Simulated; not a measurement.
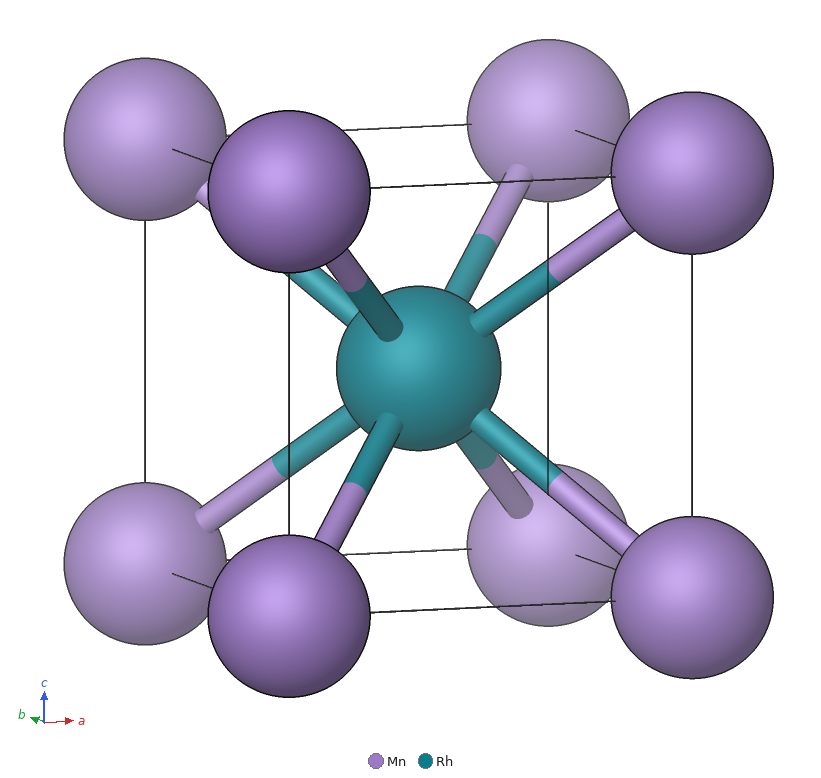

The image is a ball-and-stick drawing of a crystal, viewed slightly off an axis. The lines enclose the conventional unit cell; boundary atoms appear with their images.

Cell: a = 3.04 Å, b = 3.04 Å, c = 3.04 Å, α = 90.00°, β = 90.00°, γ = 90.00°.

**Find the formula by counting the atoms in the cell.**

MnRh. The cell holds 1 Mn, 1 Rh, counting shared atoms by their share.

**Give the prototype.**

Caesium chloride (CsCl, B2) type.

**How many neighbours does Rh have, and of what kind?**

Each Rh has eight Mn in a cubic arrangement at about 2.6 Å. Some metal-metal contacts may not be counted.

Starting structure: a structure as deposited in the Crystallography Open Database. Earlier steps of the study may have refined or changed the cell and positions. An electronic-structure calculation with the program was run on it.

Run time: the run behind this (4 atoms in its input) took 1.7 min of wall time on 2 threads of Arm Neoverse V1, with a peak memory of 0.76 GiB. The host was shared, and the program was a development build.
